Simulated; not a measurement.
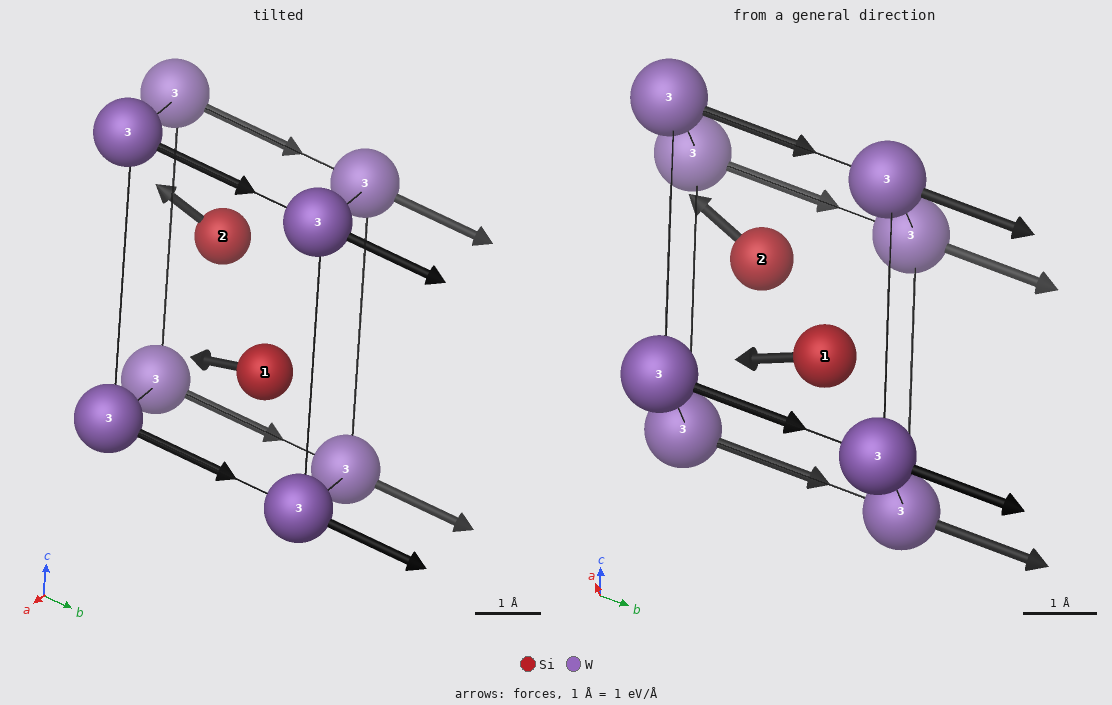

A spheres-only rendering, viewed slightly off an axis and from a general direction. The cell (the run's own, in a reduced setting) is drawn as a box. The arrows are the computed forces on the atoms.

System: Si₂W. Theory: DFT PBE, scalar-relativistic, plane waves, PAW. Numerical settings: an energy cutoff of 420 eV, k-points about 0.18 Å⁻¹ apart, Gaussian smearing of 0.1 eV, no spin polarisation.

> Is the structure at rest?

No. The atoms still feel forces of up to about 1.7 eV/Å, far above a usual threshold of 0.01 to 0.03 eV/Å.

> On which atom is the force largest?

W3, about 1.7 eV/Å.

> What is the mean force per element?

Mean magnitudes: about Si 0.94 eV/Å, W 1.7 eV/Å.

The structure was taken from a structure as deposited in the Crystallography Open Database. The cell was then strained or its atoms displaced on purpose. It went into a calculation with the program.

Time and hardware: the PBE single point behind this (3 atoms in its input) took 34 s on one thread (processor not recorded). The program was a development build.
